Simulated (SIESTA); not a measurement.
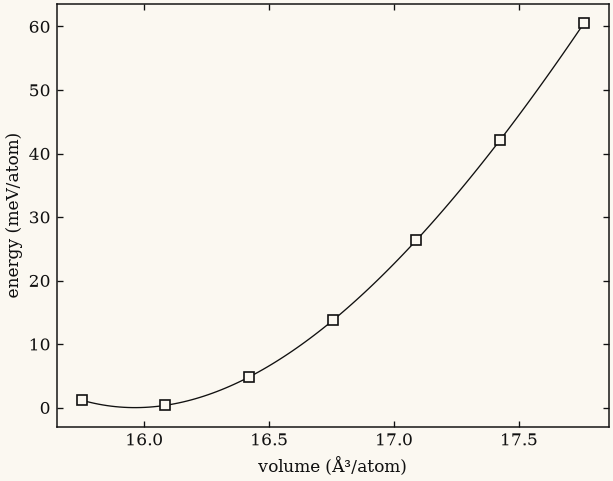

The figure shows the energy against volume for AlAu, space group Pm-3m (No. 221).

Structure:
```xyz
2
Lattice="3.2239 0.0000 0.0000 0.0000 3.2239 0.0000 0.0000 0.0000 3.2239" Properties=species:S:1:pos:R:3 pbc="T T T"
Au    1.6120    1.6120    1.6120
Al    0.0000    0.0000    0.0000
```

Calculation (SIESTA 5.4.2): DFT in numerical atomic orbitals with pseudopotentials, no spin polarisation; energies at scaled volumes of the given cell, shape and fractions fixed, counted from the fit's minimum, third-order Birch-Murnaghan fit. Level: PBEsol.

k mesh 8×8×8; occupations Fermi–Dirac; smearing width 0.05 eV; potentials PseudoDojo 0.4 standard, converted to PSML, two zetas on semicore shells; program settings basis DZP, mesh cutoff 800 Ry.

This calculation gives: equilibrium volume 15.96 Å³/atom and bulk modulus 127 GPa.

Now Au is replaced by Pt on all its sites, which gives AlPt in the same structure. How do these quantities change?

The equilibrium volume falls from 15.96 to 14.34 Å³/atom (−10 %) and the bulk modulus rises from 127 to 207 GPa (+63 %).

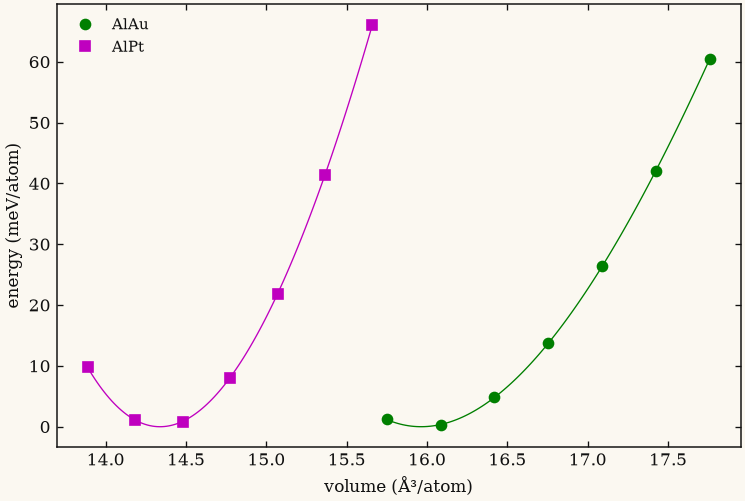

The two results together.

For both, limits of the calculation: mulliken charges of long orbitals; short basis over semicore shells; spin-orbit coupling left out, heavy elements.

V0 and the bulk modulus come from third-order Birch–Murnaghan fits.

Of two timed runs behind this (PBEsol equation of state; inputs of 2 atoms), the shorter took 11 min of wall time and the longer 12 min, on one thread of Arm Neoverse V1 or Arm Neoverse V2. The hosts were shared with other jobs.
